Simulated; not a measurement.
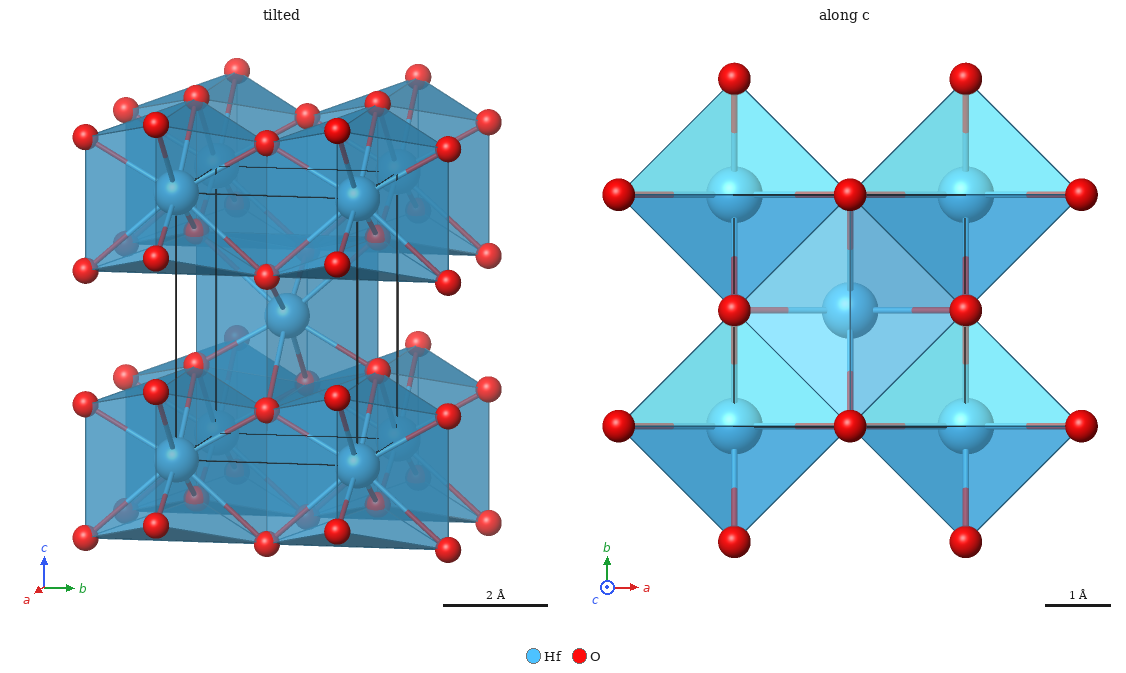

Polyhedral representation of a periodic structure, projected slightly off an axis and along the c axis. The frame is the conventional unit cell; atoms at its boundary are shown with their periodic copies. A few atoms beyond the faces are included. Cell: a = 3.58 Å, b = 3.58 Å, c = 5.20 Å, α = 90.00°, β = 90.00°, γ = 90.00°.

Provenance: a structure listed in the Materials Project. Earlier steps of the study may have refined or changed the cell and positions. A calculation with the program used it as input.

What is this?

The material is HfO2. It is primitive tetragonal, space group P4_2/nmc (No. 137). Content of the cell: 2 Hf, 4 O (Z = 2). The polyhedra are HfO8 cubes; they share edges. Hf is linked to eight O in a distorted cubic arrangement at about 2.1 to 2.4 Å. About every O there are four Hf in a distorted tetrahedral arrangement at about 2.1 to 2.4 Å. Some metal-metal contacts may not be counted. The bonds build a three-dimensional framework.

Method used: DFT r2SCAN, scalar-relativistic, plane waves, PAW. It ran with a basis cut at 500 eV, k-points on a 6×6×6 grid, Gaussian smearing of 0.02 eV, no spin polarisation.

Predict the gap.

An insulator at this level, with a gap of 5.26 eV, indirect.

How are the electrons shared out in a Bader analysis?

Hf +2.75 e; O -1.37 e.

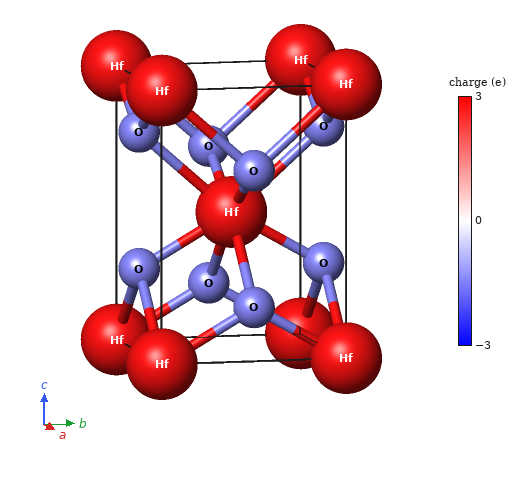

The atoms coloured by those charges. The run's cell of 6 atoms is drawn.

Does this geometry sit at a stationary point of the energy?

Yes. All forces vanish to within 0.01 eV/Å. The pressure is 0.0 GPa, close to zero.

Run time: a run of the r2SCAN single point behind this (6 atoms in its input) took 69 s (wall time) on one thread of Intel Xeon Platinum 8488C (Sapphire Rapids), with a peak memory of 0.71 GiB. The command was `dft run input.yaml --threads 1 --pin off --max-ram 2560MiB --backend cpu --events-out ev --progress --plain --runs-dir out`. The host was shared, so the time is rough. The program was a development build.
